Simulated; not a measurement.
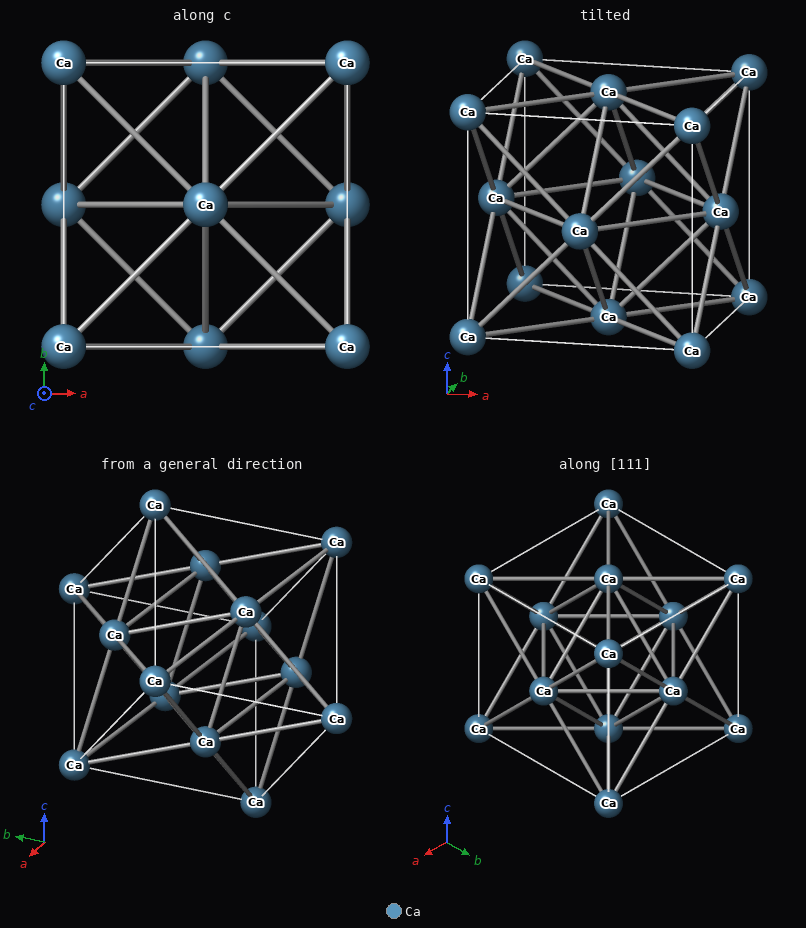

Ball-and-stick representation of a periodic structure, projected along the c axis, slightly off an axis, from a general direction and along [111]. One conventional unit cell is outlined, and atoms on its boundary appear in each equivalent place.

The cell measures a = 5.588 Å, b = 5.588 Å, c = 5.588 Å, α = 90.00°, β = 90.00°, γ = 90.00°.

**How many atoms belong to the cell?**

4 (calcium), counting shared atoms by their share.

**Which Bravais lattice does it have?**

Face-centred cubic.

**Which of the 230 space groups is it?**

Fm-3m (No. 225), with Ca on 4a.

**What is the name of this structure type?**

Face-centred cubic (Cu type).

**Does the bonding give isolated units, chains, sheets or a framework?**

The bonds build a three-dimensional framework.

The initial geometry was a measured structure from the Crystallography Open Database. Earlier steps of the study may have refined or changed the cell and positions. The program was used for an electronic-structure calculation on it.

Cost: the run behind this needed 3.8 s of wall time on one thread of Arm Neoverse V2, with a peak memory of 0.31 GiB. Command: `dft run input.yaml --threads 1 --pin off --max-ram 3072MiB --backend cpu --events-out ev --progress --plain --runs-dir out`. The host was shared with other jobs. The program was a development build.
